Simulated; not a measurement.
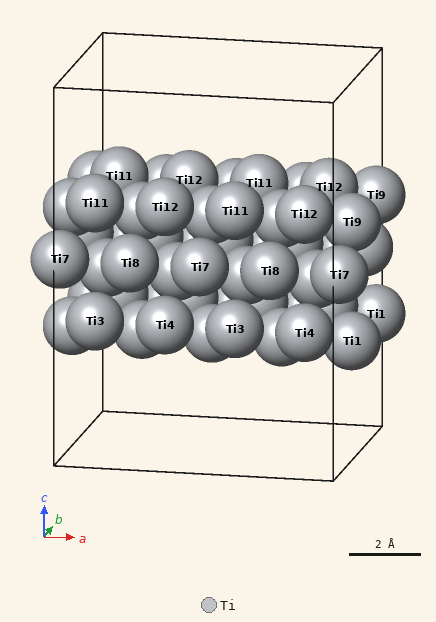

Figure 1. The structure (spheres-only view of the 2 × 2 repeat of the cell, with the vacuum cut short, seen slightly off an axis; atoms are numbered from 1 in the order of the input). An atom can appear more than once, as a periodic image.

## Mending a single-point calculation on Ti

System: Ti (slab, 12 atoms in the cell).
Method of the first run: DFT, PBE, dispersion d3bj, plane waves, PAW, PAW set soft_1, no spin polarisation.

The structure derives from an entry of the Crystallography Open Database. Some settings of this run were made unusual or wrong on purpose. Text and figures count atoms from 1; the logs count them from 0 in places.

The input, the first run:
```yaml
crystal:
  lattice:
    - [4.04064808, 0.0, 0.0]
    - [0.0, 3.20177852, 0.0]
    - [0.0, 0.0, 17.22136189]
  atoms:
    - { symbol: Ti, position: [0.0, 0.75, 0.1625887673] }
    - { symbol: Ti, position: [0.5, 0.75, 0.1625887673] }
    - { symbol: Ti, position: [0.25, 0.25, 0.1964546902] }
    - { symbol: Ti, position: [0.75, 0.25, 0.1964546902] }
    - { symbol: Ti, position: [0.25, 0.75, 0.264186536] }
    - { symbol: Ti, position: [0.75, 0.75, 0.264186536] }
    - { symbol: Ti, position: [0.0, 0.25, 0.2979683293] }
    - { symbol: Ti, position: [0.5, 0.25, 0.2979683293] }
    - { symbol: Ti, position: [0.0, 0.75, 0.3632360283] }
    - { symbol: Ti, position: [0.5, 0.75, 0.3632360283] }
    - { symbol: Ti, position: [0.25, 0.25, 0.3963892015] }
    - { symbol: Ti, position: [0.75, 0.25, 0.3963892015] }
basis:
  ecutwfc: 420
kpoints:
  mp_grid: { grid: [5, 6, 1] }
hamiltonian:
  xc: pbe
  pseudopotentials: { kind: paw, paw: { folder: soft_1 } }
  dispersion: d3bj
scf:
  occupations: { method: gaussian, width: 0.1 }
  max_iter: 100
output:
  forces: true
  eigenvalues: true
efield:
  axis: 3
  dipole_correction: true
  ramp_width: 0.04
```

Launched with:
```bash
dft run input.yaml --threads 4 --pin off --max-ram 12288MiB --backend cpu --events-out ev --progress --plain --runs-dir out
```

Hardware: 4 threads of Arm Neoverse N1, 98 GiB of memory available, shared host.

Output, shortened to warnings, some set-up lines, iterations and results (the first run):
```
Basis set: ecut = 420 eV, 4407 PW (Γ), exchange–correlation on 60×48×240 points (8 copies of the dense FFT grid, shifted against one another)
Symmetry: 8 space group operations
k-points: 12 of 30
Initial density: superposition of atomic densities (neutral atoms: chi_scale 0, normalization atom)
[...]
SCF iter   1: F=—  HF=-29964.377585 eV  |F-HF|=—  |Δ(HF+E_count)|=         —  Δρ=2.33e-1  dr2=7.26e2  ethr=3.10e-3  p=-0.000 e·Å  D=-5.05e-6 V/Å  ΔV_dip=0.00 eV  …
SCF iter   2: F=—  HF=-30666.963241 eV  |F-HF|=—  |Δ(HF+E_count)|=    7.03e2  Δρ=5.58e-1  dr2=2.17e4  ethr=3.10e-3  p=0.030 e·Å  D=2.47e-2 V/Å  ΔV_dip=-0.42 eV  …
SCF iter   3: F=—  HF=-29921.014232 eV  |F-HF|=—  |Δ(HF+E_count)|=    7.46e2  Δρ=9.50e-2  dr2=1.29e2  ethr=3.10e-3  p=-0.001 e·Å  D=-1.14e-3 V/Å  ΔV_dip=0.02 eV  …
SCF iter   4: F=—  HF=-29913.801328 eV  |F-HF|=—  |Δ(HF+E_count)|=    7.21e0  Δρ=7.43e-2  dr2=8.23e1  ethr=3.10e-3  p=-0.041 e·Å  D=-3.29e-2 V/Å  ΔV_dip=0.57 eV  …
SCF iter   5: F=—  HF=-29906.835511 eV  |F-HF|=—  |Δ(HF+E_count)|=    6.97e0  Δρ=5.72e-2  dr2=4.68e1  ethr=3.10e-3  p=-0.056 e·Å  D=-4.55e-2 V/Å  ΔV_dip=0.78 eV  …
[... 7 lines ...]
SCF iter  13: F=—  HF=-29891.721330 eV  |F-HF|=—  |Δ(HF+E_count)|=   2.73e-5  Δρ=6.68e-5  dr2=1.57e-5  ethr=2.05e-7  p=-0.003 e·Å  D=-2.30e-3 V/Å  ΔV_dip=0.04 eV  …
SCF iter  14: F=—  HF=-29891.721461 eV  |F-HF|=—  |Δ(HF+E_count)|=   1.32e-4  Δρ=2.41e-5  dr2=1.89e-6  ethr=1.09e-8  p=-0.003 e·Å  D=-2.32e-3 V/Å  ΔV_dip=0.04 eV  …
SCF iter  15: F=—  HF=-29891.721462 eV  |F-HF|=—  |Δ(HF+E_count)|=   3.29e-7  Δρ=1.21e-5  dr2=7.18e-7  ethr=1.31e-9  p=-0.003 e·Å  D=-2.31e-3 V/Å  ΔV_dip=0.04 eV  …
SCF iter  16: F=-29891.721462 eV  HF=-29891.721462 eV  |F-HF|=2.02e-8  |Δ(HF+E_count)|=   7.32e-8  Δρ=3.44e-6  dr2=3.75e-8  ethr=6.94e-11  p=-0.003 e·Å  D=-2.31e-3 V/Å  …
SCF 1 converged in 16 iterations: F = -29891.721462 eV  dr2 = 3.75e-8
SCF converged after 16 iterations
Free energy (F): -29891.721462 eV
Harris-Foulkes:  -29891.721462 eV  (|F-HF|=2.02e-8)
Internal energy: -29891.667521 eV  (E = F + TS)
E sigma→0 (E₀):  -29891.694492 eV
Entropy (-TS):   -0.053940 eV (-4.495 meV/atom)
Fermi energy:    10.197981 eV
Dipole field:    D = -0.002261 V/Å  (p = -0.002783 e·Å, saw-weighted, corrected)
Work function:   Φ+ = 4.4493 eV   Φ− = 4.4104 eV
Levels:          The Fermi level and band energies are counted from a zero that moves with the ramp; work functions are not
--- Per-component energies (eV) ---
  E_band       = -2410.441780
  E_kinetic    = 3904.517764
  E_local      = -208159.309203  (includes V_loc(G=0)·N_el)
  E_nonlocal   = 978.605643
  E_hartree    = 102574.228872
  E_xc         = -1490.468372
  E_vxc        = -1879.538029  (∫ρ·V_xc dr)
  E_paw        = -12703.733214  (= ΣΔE_a)
  E_vpaw       = -2403.192412  (= ΣTr[D̂ρ^β])
  E_aug_tail   = -0.000930  (compensation charges beyond the density's cutoff)
  E_efield     = 0.000003  (sawtooth field / dipole correction)
  E_vefield    = 0.003641  (∫n·V_field dr)
  E_ewald      = 85017.326183
  E_disp       = -12.834268  (pairwise vdW)
  E_smearing   = -0.053940  (= −TS)
  E_closure    = 0.000000  (closes the sum)
  Σ components = -29891.721462   (vs F -29891.721462, Δ=0.00e0)
--- Forces (eV/Å), atoms counted from 1 ---
  atom   1  Ti     0.00000000     0.00000000   -18.18677946
  atom   2  Ti     0.00000000     0.00000000   -18.18677946
  atom   3  Ti     0.00000000     0.00000000   -12.16405087
  atom   4  Ti     0.00000000     0.00000000   -12.16405087
  atom   5  Ti     0.00000000     0.00000000     0.16190274
  atom   6  Ti     0.00000000     0.00000000     0.16190274
  atom   7  Ti     0.00000000     0.00000000    -3.30918165
  atom   8  Ti     0.00000000     0.00000000    -3.30918165
  atom   9  Ti    -0.00000000     0.00000000    14.08053768
  atom  10  Ti    -0.00000000     0.00000000    14.08053768
  atom  11  Ti     0.00000000     0.00000000    19.41744363
  atom  12  Ti     0.00000000     0.00000000    19.41744363
  max |Σ_I F_I| component: 2.56e-4 eV/Å
```

Diagnose this run and give a change of the input that cures it.

This input holds a deliberate fault: a lattice far too small (`crystal.lattice`). The atoms are squeezed together and the pressure is enormous. The program still converged; that alone doesn't make its numbers results for the intended system.

A run of the same system that converges differs from this input as follows (lines with − go, lines with + come):
```diff
-    - [4.04064808, 0.0, 0.0]
-    - [0.0, 3.20177852, 0.0]
-    - [0.0, 0.0, 17.22136189]
+    - [5.7723543929, 0.0, 0.0]
+    - [0.0, 4.5739693188, 0.0]
+    - [0.0, 0.0, 24.6019455519]
-  max_iter: 100
+  write_density: true
+  write_potential: true
+  elf: true
+  volumetric_format: npy
```

Output, shortened to warnings, some set-up lines, iterations and results (the second run):
```
WARN: The input density's exchange-correlation potential varies sharply where the density is thin. Do not read a vacuum level from v_tot or v_xc, or from such a field of the output density. On a cell that repeats whose density bears no net charge and no dipole along the vacuum's axis use v_es (v_loc + v_h of the components); under efield.dipole_correction with no amplitude use v_es + v_field, …
Basis set: ecut = 420 eV, 12687 PW (Γ), exchange–correlation on 80×64×360 points (8 copies of the dense FFT grid, shifted against one another)
Symmetry: 8 space group operations
k-points: 12 of 30
Initial density: superposition of atomic densities (neutral atoms: chi_scale 0, normalization atom)
[...]
SCF iter   1: F=—  HF=-30006.204814 eV  |F-HF|=—  |Δ(HF+E_count)|=         —  Δρ=4.97e-2  dr2=1.51e2  ethr=3.10e-3  p=0.000 e·Å  D=3.29e-7 V/Å  ΔV_dip=-0.00 eV  …
SCF iter   2: F=—  HF=-30007.989359 eV  |F-HF|=—  |Δ(HF+E_count)|=    1.78e0  Δρ=6.31e-2  dr2=3.17e2  ethr=3.10e-3  p=-0.001 e·Å  D=-3.58e-4 V/Å  ΔV_dip=0.01 eV  …
SCF iter   3: F=—  HF=-29994.945384 eV  |F-HF|=—  |Δ(HF+E_count)|=    1.30e1  Δρ=1.65e-2  dr2=9.76e0  ethr=3.10e-3  p=-0.001 e·Å  D=-2.44e-4 V/Å  ΔV_dip=0.01 eV  …
SCF iter   4: F=—  HF=-29994.473029 eV  |F-HF|=—  |Δ(HF+E_count)|=   4.72e-1  Δρ=5.14e-3  dr2=3.57e-1  ethr=3.10e-3  p=-0.005 e·Å  D=-1.39e-3 V/Å  ΔV_dip=0.03 eV  …
SCF iter   5: F=—  HF=-29994.465430 eV  |F-HF|=—  |Δ(HF+E_count)|=   7.60e-3  Δρ=2.32e-3  dr2=6.20e-2  ethr=2.48e-4  p=-0.008 e·Å  D=-2.17e-3 V/Å  ΔV_dip=0.05 eV  …
SCF iter   6: F=—  HF=-29994.472825 eV  |F-HF|=—  |Δ(HF+E_count)|=   7.39e-3  Δρ=7.40e-4  dr2=6.87e-3  ethr=4.31e-5  p=-0.010 e·Å  D=-2.78e-3 V/Å  ΔV_dip=0.07 eV  …
SCF iter   7: F=—  HF=-29994.474182 eV  |F-HF|=—  |Δ(HF+E_count)|=   1.36e-3  Δρ=3.74e-4  dr2=1.86e-3  ethr=4.77e-6  p=-0.011 e·Å  D=-3.01e-3 V/Å  ΔV_dip=0.07 eV  …
SCF iter   8: F=—  HF=-29994.475162 eV  |F-HF|=—  |Δ(HF+E_count)|=   9.80e-4  Δρ=1.56e-4  dr2=6.61e-4  ethr=1.29e-6  p=-0.011 e·Å  D=-3.19e-3 V/Å  ΔV_dip=0.08 eV  …
SCF iter   9: F=—  HF=-29994.475166 eV  |F-HF|=—  |Δ(HF+E_count)|=   3.92e-6  Δρ=6.53e-5  dr2=1.23e-4  ethr=4.59e-7  p=-0.011 e·Å  D=-3.19e-3 V/Å  ΔV_dip=0.08 eV  …
SCF iter  10: F=—  HF=-29994.475206 eV  |F-HF|=—  |Δ(HF+E_count)|=   4.00e-5  Δρ=2.76e-5  dr2=1.70e-5  ethr=8.56e-8  p=-0.011 e·Å  D=-3.19e-3 V/Å  ΔV_dip=0.08 eV  …
SCF iter  11: F=—  HF=-29994.475399 eV  |F-HF|=—  |Δ(HF+E_count)|=   1.93e-4  Δρ=1.36e-5  dr2=9.21e-7  ethr=1.18e-8  p=-0.011 e·Å  D=-3.17e-3 V/Å  ΔV_dip=0.08 eV  …
SCF iter  12: F=—  HF=-29994.475402 eV  |F-HF|=—  |Δ(HF+E_count)|=   2.64e-6  Δρ=4.46e-6  dr2=1.19e-7  ethr=6.39e-10  p=-0.011 e·Å  D=-3.15e-3 V/Å  ΔV_dip=0.08 eV  …
SCF iter  13: F=-29994.475402 eV  HF=-29994.475402 eV  |F-HF|=3.60e-8  |Δ(HF+E_count)|=   1.89e-7  Δρ=1.32e-6  dr2=2.16e-8  ethr=6.94e-11  p=-0.011 e·Å  D=-3.15e-3 V/Å  …
SCF 1 converged in 13 iterations: F = -29994.475402 eV  dr2 = 2.16e-8
WARN: The input density's exchange-correlation potential varies sharply where the density is thin. Do not read a vacuum level from v_tot or v_xc, or from such a field of the output density. On a cell that repeats whose density bears no net charge and no dipole along the vacuum's axis use v_es …
SCF converged after 13 iterations
Free energy (F): -29994.475402 eV
Harris-Foulkes:  -29994.475402 eV  (|F-HF|=3.60e-8)
Internal energy: -29994.372253 eV  (E = F + TS)
E sigma→0 (E₀):  -29994.423828 eV
Entropy (-TS):   -0.103149 eV (-8.596 meV/atom)
Fermi energy:    1.761850 eV
[...]
```

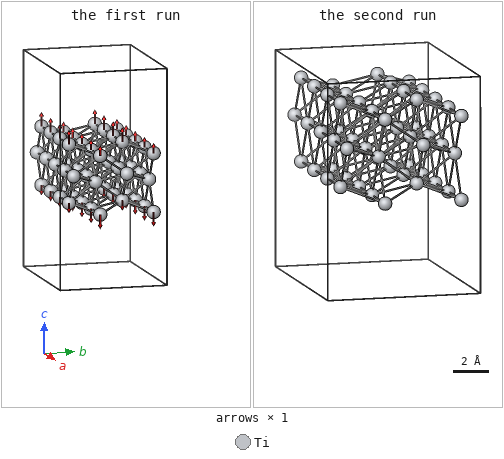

Figure 2. The two input geometries at one scale (ball-and-stick view of the 2 × 2 repeat of the cell, with the vacuum cut short, seen slightly off an axis). The red arrows on the first give the shifts of the atoms relative to the cell, with their mean removed, at true length. The largest moves relative to the cell, 0.87 Å, are those of Ti atoms. (The mean shift of all atoms is removed.) In the plane the drawn cell goes a 8.081 → 11.545 Å (+42.9 %), b 6.404 → 9.148 Å (+42.9 %). Among the contacts that change: Ti–Ti 2.020 → 2.886 Å, Ti–Ti 1.980 → 2.829 Å, Ti–Ti 1.956 → 2.794 Å.

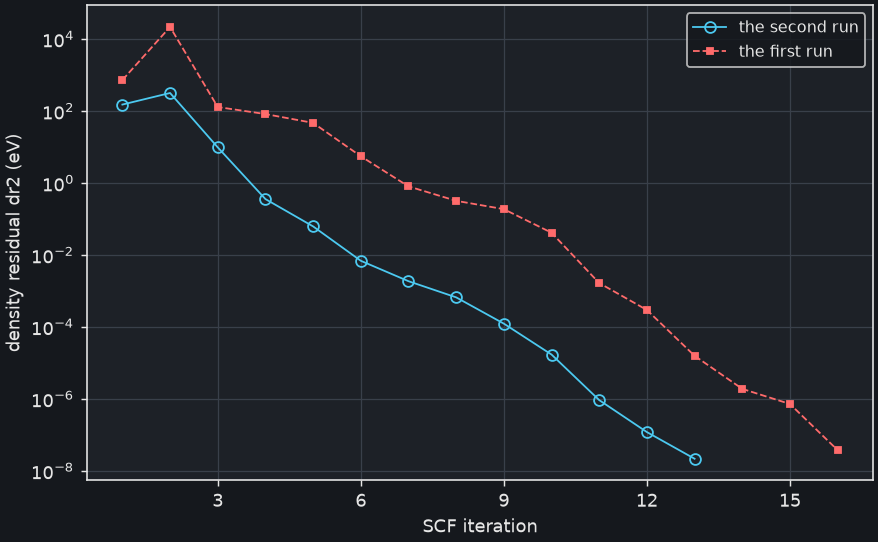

Figure 3. Convergence of the two runs: density residual dr2 against the SCF iteration. The second run takes 13 iterations in all, and the first run takes 16.

The two runs side by side:

```csv
quantity,the first run,the second run
outcome,converged,converged
free energy per atom (eV),−2490.9768,−2499.5396
"energy per atom, smearing taken to zero (eV)",−2490.9745,−2499.5353
gap on the mesh (eV),0.00,0.00
work function (eV),–,3.87
largest force (eV/Å),19.417,0.313
SCF iterations,16,13
irreducible k-points,12,12
plane waves at Γ,4407,12687
wall time (shared host),43 s,72 s
```

With the same functional and potentials, the second run lies 8562.8 meV per atom lower. The largest force goes from 19.417 to 0.313 eV/Å. The SCF takes 13 iterations against 16. The plane waves at Γ go from 4407 to 12687. On the same kind of shared host the second run took about 1.6 times as long.

Notes on the second run: The program warns: the exchange-correlation potential is rough where the density is thin.
